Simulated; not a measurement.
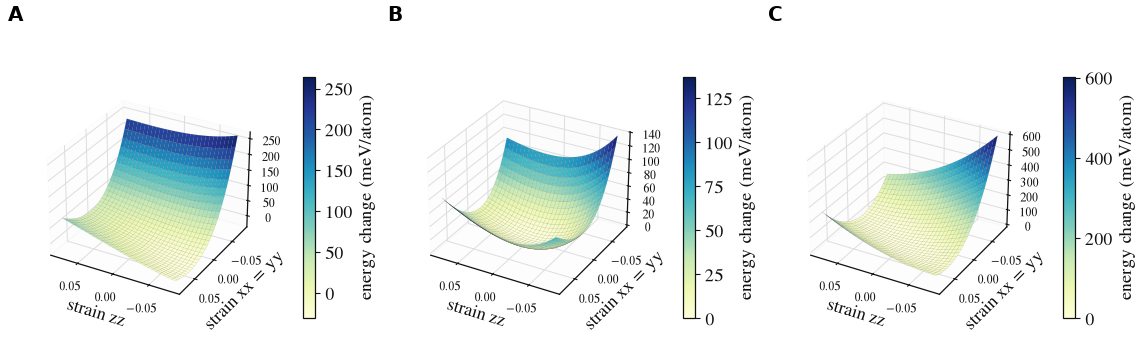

Each panel shows the map of the energy change over strain zz and strain xx = yy for one of these solids: Hf, Fm-3m (No. 225), 21.9 Å³/atom; KCl, Fm-3m (No. 225), 31.4 Å³/atom; TlF, I4/mmm (No. 139), 21.7 Å³/atom.

Method: biaxial strain in the xy plane and strain along z of a crystal, fractional coordinates fixed, by plane-wave density functional theory with PAW datasets, free energies less that of the undisturbed cell, pressure positive in compression. Level: r2SCAN, no spin polarisation.

Match the panels to the solids.

A is TlF (energy change from −31 meV/atom to 265 meV/atom); B is KCl (energy change from 0 meV/atom to 137 meV/atom); C is Hf (energy change from 0 meV/atom to 603 meV/atom).

For Hf, limits of the calculation: reference crystal is not relaxed.

For KCl, limits of the calculation: reference crystal is not relaxed.

For TlF, limits of the calculation: reference crystal is not relaxed.

Time and hardware: 75 of the runs behind this (r2SCAN single point) took 2.4 to 33 s of wall time each (median 8.6 s), on one thread of Arm Neoverse V1. The hosts were shared with other jobs. The program was a development build.
